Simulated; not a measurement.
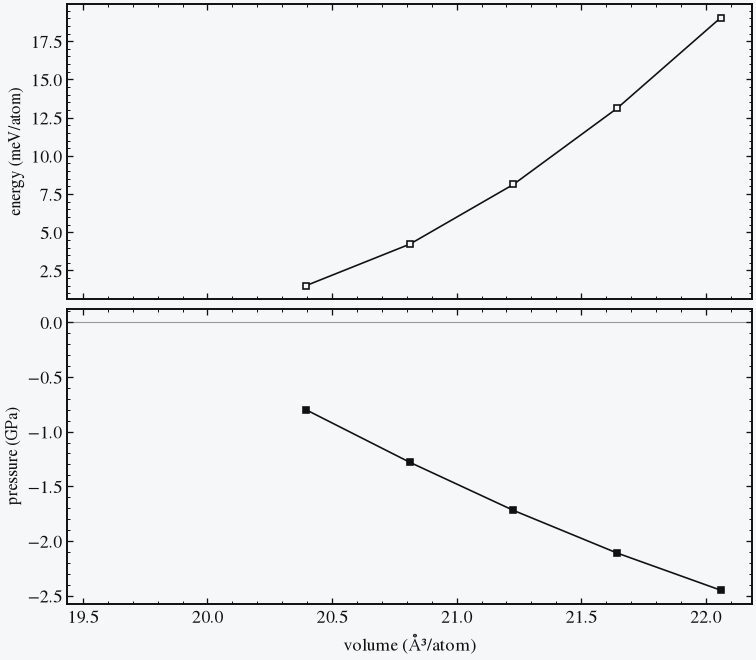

The picture above shows the energy and pressure against volume for LiBr, space group Fm-3m (No. 225).

Cell as given: a = 3.890 Å, b = 3.890 Å, c = 3.890 Å, α = 60.00°, β = 60.00°, γ = 60.00°; 2 atoms.

Calculation: plane-wave DFT, no spin polarisation; energies at scaled volumes of the given cell, shape and fractions fixed, counted from the fit's minimum, third-order Birch-Murnaghan fit. Level: PBEsol.

k mesh 8×8×8; occupations Fermi–Dirac; smearing width 0.05 eV; potentials built-in PAW; wave cutoff 420 eV; density cutoff 1680 eV.

The points at volume 19.56 Å³/atom and 19.98 Å³/atom are left out of the plot. What values does the calculation give there?

```tsv
volume (Å³/atom)	energy (meV/atom)	pressure (GPa)
19.56	0.27	0.36
19.98	0.14	-0.25
```

Run time: the PBEsol equation of state behind this (2 atoms in its input) took 3.4 s on 2 threads of Arm Neoverse V2. The host was shared, so the time is rough. The program was a development build.
